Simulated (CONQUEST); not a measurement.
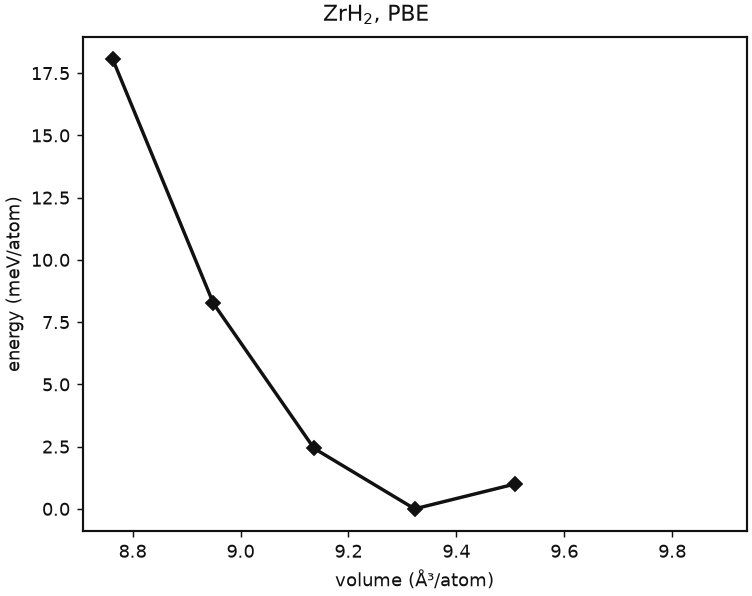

The figure shows the energy against volume for ZrH₂, space group Fm-3m (No. 225).

Cell as given: a = 3.407 Å, b = 3.407 Å, c = 4.818 Å, α = 90.00°, β = 90.00°, γ = 90.00°; 6 atoms.

Method: DFT in numerical atomic orbitals with pseudopotentials, no spin polarisation; energies at scaled volumes of the given cell, shape and fractions fixed, counted from the fit's minimum, third-order Birch-Murnaghan fit (CONQUEST 1.3). Level: PBE.

| setting | value |
| --- | --- |
| k mesh | 8×8×6 |
| occupations | Fermi–Dirac |
| smearing width | 0.05 eV |
| potentials | PseudoDojo NC PBE |
| program settings | basis DZP, grid points 32,32,48 |

The points at volume 9.6956 Å³/atom and 9.8820 Å³/atom are left out of the plot. What values does the calculation give there?

| volume (Å³/atom) | energy (meV/atom) |
| --- | --- |
| 9.6956 | 4.85 |
| 9.8820 | 11.35 |

Cost: the PBE equation of state behind this needed 7.2 min of wall time on one thread of AMD EPYC 9R45 (Zen 5). The host was shared with other jobs, which can slow a run.
